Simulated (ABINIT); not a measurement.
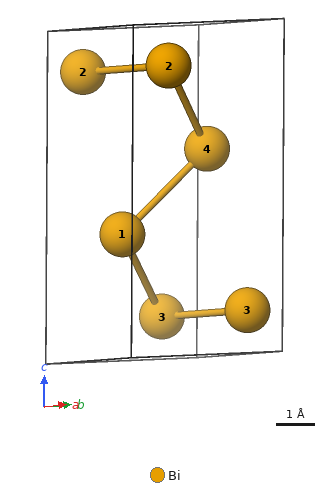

Figure 1. The structure (ball-and-stick view of the cell of the calculation, seen at an oblique angle; atoms are numbered from 1 in the order of the input). Near neighbours in the crystal (not all of them lie inside the picture): Bi has 6 Bi at 3.09 to 3.38 Å.

## Run report: Bi, positron calculation (part 1 of 2)

System: Bi (P1, 4 atoms in the cell).
Method: Kohn-Sham DFT of a periodic cell, PBE, JTH PAW PBE v2.0, no spin polarisation (ABINIT 10.8.3).

The structure derives from an entry of the Crystallography Open Database. Some settings of this run were made unusual or wrong on purpose.

Input file
```
# Datasets
ndtset 2

# Pseudopotentials
pp_dirpath "./"
pseudos "Bi.GGA_PBE-JTH.xml"

# Structure
acell 3*1.0 Angstrom
rprim
     1.1509800000     0.0000000000    -3.0929100000
     3.3362800000    -3.0554000000     0.0000000000
    -5.5215800000    -6.1108000000    -3.0929100000
ntypat 1
znucl 83
natom 4
typat 1 1 1 1
chkprim 0
chksymtnons 0
tolsym 1.0e-6
xred
   0.4602876800   0.2419389400   0.3763657600
   0.9796608500   0.2473270300   0.8734855900
   0.0057158400   0.7642637700   0.1280519000
   0.5543356300   0.7464702600   0.6220967500

# Plane-wave basis
ecut 22.0
pawecutdg 44.0

# Exchange and correlation
ixc 11

# SCF cycle
nstep 50

# Output
iomode 3
prteig 0
prtebands 0
prtwf 0

# Dataset 1: electrons
kptopt1 1
ngkpt1 6 4 2
nshiftk1 1
shiftk1 0.0 0.0 0.0
nband1 36
occopt1 4
tsmear1 0.136 eV
tolvrs1 1.0e-10
prtden1 1

# Dataset 2: positron in the electrons' density
positron2 1
ixcpositron2 1
getden2 1
kptopt2 0
nkpt2 1
kpt2 0.0 0.0 0.0
nband2 8
occopt2 1
posocc2 1.0
toldfe2 1.0e-7
nline2 10
nnsclo2 2
optforces2 0
optstress2 0
prtden2 0
```

Launch command:
```bash
abinit run.abi > log 2>&1
```

What the program printed
```
.Version 10.8.3 of ABINIT
 DATASET    1 : space group P1 (#  1); Bravais aP (primitive triclinic)
================================================================================
 Values of the parameters that define the memory need for DATASET  1.
     intxc =       0    ionmov =       0      iscf =      17    lmnmax =      18
     lnmax =       6     mgfft =      72  mpssoang =       3    mqgrid =    4933
     natom =       4  nloc_mem =       2    nspden =       1   nspinor =       1
    nsppol =       1      nsym =       1    n1xccc =       1    ntypat =       1
    occopt =       4   xclevel =       2
       mpw =        4212          nfft =       86400          nkpt =          28
 PAW method is used; the additional fine FFT grid is defined by:
   mgfftf=       100    nfftf =    216000
================================================================================
================================================================================

 DATASET    2 : space group P1 (#  1); Bravais aP (primitive triclinic)
================================================================================
 Values of the parameters that define the memory need for DATASET  2.
     intxc =       0    ionmov =       0      iscf =      17    lmnmax =      18
     lnmax =       6     mgfft =      72  mpssoang =       3    mqgrid =    4933
     natom =       4  nloc_mem =       2    nspden =       1   nspinor =       1
    nsppol =       1      nsym =       1    n1xccc =       1    ntypat =       1
    occopt =       1   xclevel =       2
       mpw =        2096          nfft =       86400          nkpt =           1
 PAW method is used; the additional fine FFT grid is defined by:
   mgfftf=       100    nfftf =    216000
================================================================================
================================================================================

--------------------------------------------------------------------------------
------------- Echo of variables that govern the present computation ------------
--------------------------------------------------------------------------------
 -outvars: echo values of preprocessed input variables --------
            acell      1.8897261259E+00  1.8897261259E+00  1.8897261259E+00 Bohr
              amu      2.08980370E+02
          chkprim           0
      chksymtnons           0
             ecut      2.20000000E+01 Hartree
           getden1          0
           getden2          1
              ixc          11
           jdtset        1    2
           kptopt1          1
           kptopt2          0
         kptrlatt        6    0    0      0    4    0      0    0    2
          kptrlen1     3.32496900E+01
          kptrlen2     3.00000000E+01
            natom           4
            nband1         36
            nband2          8
           ndtset           2
            ngfft          30      40      72
          ngfftdg          40      54     100
             nkpt1         28
             nkpt2          1
            nline1          4
            nline2         10
           nnsclo1          0
           nnsclo2          2
            nstep          50
             nsym           1
           ntypat           1
           occopt1          4
           occopt2          1
        optforces1          2
        optforces2          0
        optstress1          1
        optstress2          0
        pawecutdg      4.40000000E+01 Hartree
         positron1          0
         positron2          1
           prtden1          1
           prtden2          0
        prtebands           0
           prteig           0
            prtwf           0
            rprim      1.1509800000E+00  0.0000000000E+00 -3.0929100000E+00
                       3.3362800000E+00 -3.0554000000E+00  0.0000000000E+00
                      -5.5215800000E+00 -6.1108000000E+00 -3.0929100000E+00
           shiftk1     0.00000000E+00  0.00000000E+00  0.00000000E+00
           shiftk2     5.00000000E-01  5.00000000E-01  5.00000000E-01
          spgroup           1
           toldfe1     0.00000000E+00 Hartree
           toldfe2     1.00000000E-07 Hartree
           tolsym      1.00000000E-06
           tolvrs1     1.00000000E-10
           tolvrs2     0.00000000E+00
           tsmear1     4.99790782E-03 Hartree
           tsmear2     1.00000000E-02 Hartree
            typat      1  1  1  1
           useylm           1
           xangst     -7.4117569243E-01 -3.0391161235E+00 -2.5876937911E+00
                      -2.8702982953E+00 -6.0933787508E+00 -5.7316151557E+00
                       1.8493279381E+00 -3.1176310734E+00 -4.1373158072E-01
                      -3.0649395041E-01 -6.0822740523E+00 -3.6385994724E+00
            xcart     -1.4006190699E+00 -5.7430971382E+00 -4.8900325629E+00
                      -5.4240776777E+00 -1.1514817021E+01 -1.0831182903E+01
                       3.4947233200E+00 -5.8914688903E+00 -7.8183937721E-01
                      -5.7918962553E-01 -1.1493832182E+01 -6.8759564848E+00
             xred      4.6028768000E-01  2.4193894000E-01  3.7636576000E-01
                       9.7966085000E-01  2.4732703000E-01  8.7348559000E-01
                       5.7158400000E-03  7.6426377000E-01  1.2805190000E-01
                       5.5433563000E-01  7.4647026000E-01  6.2209675000E-01
            znucl       83.00000

================================================================================

 chkinp: Checking input parameters for consistency, jdtset=   1.

 chkinp: Checking input parameters for consistency, jdtset=   2.

================================================================================
== DATASET  1 ==================================================================

--- !DatasetInfo
iteration_state: {dtset: 1, }
dimensions: {natom: 4, nkpt: 28, mband: 36, nsppol: 1, nspinor: 1, nspden: 1, mpw: 4212, }
cutoff_energies: {ecut:  22.0, pawecutdg:  44.0, }
electrons: {nelect:   6.00000000E+01, charge:   0.00000000E+00, occopt:   4.00000000E+00, tsmear:   4.99790782E-03, }
meta: {optdriver: 0, ionmov: 0, optcell: 0, iscf: 17, paral_kgb: 0, }
...

 Exchange-correlation functional for the present dataset will be:
  GGA: Perdew-Burke-Ernzerhof functional - ixc=11
  J.P.Perdew, K.Burke, M.Ernzerhof, PRL 77, 3865 (1996)

 Real(R)+Recip(G) space primitive vectors, cartesian coordinates (Bohr,Bohr^-1):
 R(1)=  2.1750370  0.0000000 -5.8447528  G(1)=  0.0396532  0.0432985 -0.1563373
 R(2)=  6.3046555 -5.7738692  0.0000000  G(2)=  0.0793065 -0.0865970  0.0295127
 R(3)=-10.4342740-11.5477384 -5.8447528  G(3)= -0.0396532 -0.0432985 -0.0147564
 Unit cell volume ucvol=  8.5104876E+02 bohr^3
 Angles (23,13,12)=  8.96409568E+01  8.36504302E+01  7.50956814E+01 degrees

 Coarse grid specifications (used for wave-functions):

 getcut: wavevector=  0.0000  0.0000  0.0000  ngfft=  30  40  72
         ecut(hartree)=     22.000   => boxcut(ratio)=   2.05255

 Fine grid specifications (used for densities):

 getcut: wavevector=  0.0000  0.0000  0.0000  ngfft=  40  54 100
         ecut(hartree)=     44.000   => boxcut(ratio)=   2.01447

--- Pseudopotential description ------------------------------------------------
- pspini: atom type   1  psp file is ./Bi.GGA_PBE-JTH.xml
 Pseudopotential format is: paw10
 basis_size (lnmax)=  6 (lmn_size= 18), orbitals=   0   0   1   1   2   2
 Spheres core radius: rc_sph= 2.41230754
 Shapefunction is BESSEL type: shapef(r,l)=aa(1,l)*jl(q(1,l)*r)+aa(2,l)*jl(q(2,l)*r)
 Radius for shape functions =  2.20555141
 Compensation charge density is not taken into account in XC energy/potential

   6.71142992E+03                                ecore*ucvol(ha*bohr**3)
--------------------------------------------------------------------------------

================================================================================

--- !BeginCycle
iteration_state: {dtset: 1, }
solver: {iscf: 17, nstep: 50, nline: 4, wfoptalg: 10, }
tolerances: {tolvrs: 1.00E-10, }
...

     iter   Etot(hartree)      deltaE(h)  residm     nres2
 ETOT  1  -282.94260984973    -2.829E+02 1.817E+01 6.696E+00
 ETOT  2  -288.58530916998    -5.643E+00 2.872E-01 1.864E+00
 ETOT  3  -288.60735828422    -2.205E-02 1.432E-01 6.861E-01
 ETOT  4  -288.60805290386    -6.946E-04 1.368E-01 2.416E-01
 ETOT  5  -288.60750087200     5.520E-04 5.720E-03 4.365E-02
 ETOT  6  -288.60736398779     1.369E-04 3.208E-03 7.288E-03
 ETOT  7  -288.60738132318    -1.734E-05 5.088E-03 2.277E-03
 ETOT  8  -288.60739925379    -1.793E-05 2.533E-03 4.049E-04
 ETOT  9  -288.60741443216    -1.518E-05 3.831E-03 2.022E-04
 ETOT 10  -288.60742300515    -8.573E-06 1.509E-03 5.546E-05
 ETOT 11  -288.60742377935    -7.742E-07 1.979E-03 2.857E-05
 ETOT 12  -288.60742366544     1.139E-07 1.214E-03 6.939E-06
 ETOT 13  -288.60742368883    -2.339E-08 8.372E-04 1.969E-06
 ETOT 14  -288.60742370637    -1.754E-08 9.238E-04 1.633E-06
 ETOT 15  -288.60742369838     7.991E-09 3.617E-04 4.376E-07
 ETOT 16  -288.60742369650     1.876E-09 6.238E-04 3.683E-08
 ETOT 17  -288.60742370236    -5.861E-09 2.315E-04 4.219E-08
 ETOT 18  -288.60742370273    -3.634E-10 3.882E-04 2.630E-08
 ETOT 19  -288.60742370302    -2.960E-10 3.947E-04 8.982E-08
 ETOT 20  -288.60742370275     2.676E-10 2.771E-04 2.856E-08
 ETOT 21  -288.60742370264     1.133E-10 7.042E-04 3.863E-09
 ETOT 22  -288.60742370265    -9.834E-12 4.666E-04 1.242E-09
 ETOT 23  -288.60742370269    -3.485E-11 1.136E-03 2.186E-09
 ETOT 24  -288.60742370270    -1.262E-11 6.866E-04 1.959E-09
 ETOT 25  -288.60742370270     2.728E-12 1.566E-03 1.195E-09
 ETOT 26  -288.60742370270     6.253E-13 8.343E-04 6.489E-10
 ETOT 27  -288.60742370269     5.684E-14 1.755E-03 7.547E-10
 ETOT 28  -288.60742370269     3.524E-12 8.108E-04 7.776E-10
 ETOT 29  -288.60742370269    -1.137E-13 1.575E-03 3.741E-10
 ETOT 30  -288.60742370269     1.194E-12 6.381E-04 2.288E-10
 ETOT 31  -288.60742370269    -3.979E-13 1.164E-03 1.046E-10
 ETOT 32  -288.60742370269    -7.958E-13 4.265E-04 2.676E-11

 At SCF step   32       nres2   =  2.68E-11 < tolvrs=  1.00E-10 =>converged.

 Cartesian components of stress tensor (hartree/bohr^3)
  sigma(1 1)= -1.80449893E-04  sigma(3 2)=  1.33194842E-06
  sigma(2 2)= -1.27518386E-04  sigma(3 1)=  3.70819619E-06
  sigma(3 3)= -9.89858072E-05  sigma(2 1)= -2.65593576E-05

--- !ResultsGS
iteration_state: {dtset: 1, }
comment   : Summary of ground state results
lattice_vectors:
- [  2.1750370,   0.0000000,  -5.8447528, ]
- [  6.3046555,  -5.7738692,   0.0000000, ]
- [-10.4342740, -11.5477384,  -5.8447528, ]
lattice_lengths: [   6.23634,    8.54905,   16.62485, ]
lattice_angles: [ 89.641,  83.650,  75.096, ] # degrees, (23, 13, 12)
lattice_volume:   8.5104876E+02
convergence: {deltae: -7.958E-13, res2:  2.676E-11, residm:  4.265E-04, diffor: null, }
etotal    :  -2.88607424E+02
entropy   :   0.00000000E+00
fermie    :   2.80023728E-01
cartesian_stress_tensor: # hartree/bohr^3
- [ -1.80449893E-04,  -2.65593576E-05,   3.70819619E-06, ]
- [ -2.65593576E-05,  -1.27518386E-04,   1.33194842E-06, ]
- [  3.70819619E-06,   1.33194842E-06,  -9.89858072E-05, ]
pressure_GPa:   3.9910E+00
xred      :
- [  4.6029E-01,   2.4194E-01,   3.7637E-01, Bi]
- [  9.7966E-01,   2.4733E-01,   8.7349E-01, Bi]
- [  5.7158E-03,   7.6426E-01,   1.2805E-01, Bi]
- [  5.5434E-01,   7.4647E-01,   6.2210E-01, Bi]
cartesian_forces: # hartree/bohr
- [  4.42627761E-03,  -4.46760254E-03,   4.86837563E-04, ]
- [  3.74568113E-04,  -1.95650563E-03,  -1.72322403E-03, ]
- [ -1.61949717E-03,   6.76709423E-03,  -7.73124894E-04, ]
- [ -3.18134855E-03,  -3.42986064E-04,   2.00951136E-03, ]
force_length_stats: {min:   2.63395456E-03, max:   7.00100404E-03, mean:   4.93030595E-03, }
...

 Integrated electronic density in atomic spheres:
 ------------------------------------------------
 Atom  Sphere_radius  Integrated_density
    1        2.41231         12.17034134
    2        2.41231         12.15776572
    3        2.41231         12.17271550
    4        2.41231         12.16592801

================================================================================

 ----iterations are completed or convergence reached----

 Mean square residual over all n,k,spin=   43.019E-08; max=  42.652E-05
 reduced coordinates (array xred) for    4 atoms
       0.460287680000      0.241938940000      0.376365760000
       0.979660850000      0.247327030000      0.873485590000
       0.005715840000      0.764263770000      0.128051900000
       0.554335630000      0.746470260000      0.622096750000
 rms dE/dt=  3.0327E-02; max dE/dt=  5.6726E-02; dE/dt below (all hartree)
    1      -0.006779275060     -0.053675540693     -0.002561703639
    2      -0.010883920812     -0.013632163129     -0.028758124195
    3      -0.000993660491      0.049308656132      0.056726196064
    4       0.018667245109      0.018102917291     -0.025412115326

 cartesian coordinates (angstrom) at end:
    1     -0.74117569243120    -3.03911612348400    -2.58769379111040
    2     -2.87029829525080    -6.09337875083400    -5.73161515574040
    3      1.84932793809680    -3.11763107337800    -0.41373158072340
    4     -0.30649395041480    -6.08227405230400    -3.63859947242580
```

Run time: the ABINIT run behind this (4 atoms in its input) needed 6.6 min of wall time on one thread of Arm Neoverse V1. The host was shared, so the time is rough.
